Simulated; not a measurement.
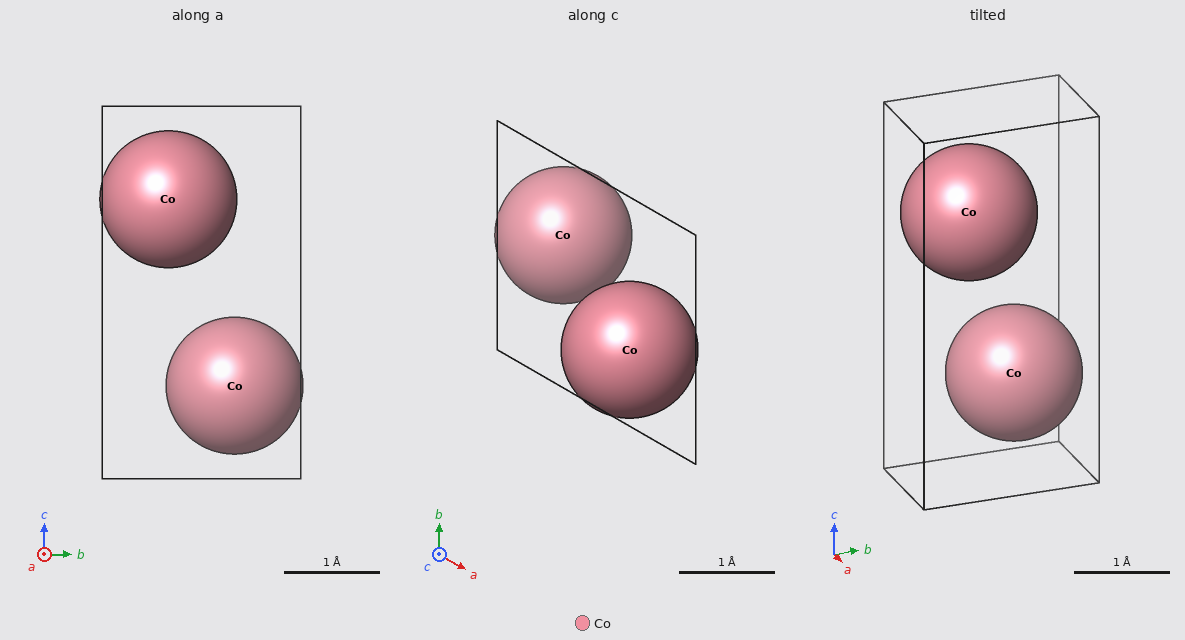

Drawn in the spheres-only manner and seen along the a axis, along the c axis and slightly off an axis. Lines trace the edges of the conventional unit cell.

Cell dimensions are a = 2.412 Å, b = 2.412 Å, c = 3.924 Å, α = 90.00°, β = 90.00°, γ = 120.00°.

Question: How many atoms belong to the cell?

Answer: 2 (cobalt), counting shared atoms by their share.

Question: Which of the 230 space groups is it?

Answer: P6_3/mmc (No. 194), with Co on 2c.

Question: Structure type?

Answer: Hexagonal close-packed (Mg type).

The cell started as a structure listed in the Materials Project. Earlier steps of the study may have refined or changed the cell and positions. It was set up as input for a calculation with the program.

Run time: the PBE single point behind this (2 atoms in its input) lasted 0.35 s of wall time on one thread (processor not recorded). The program was a development build.
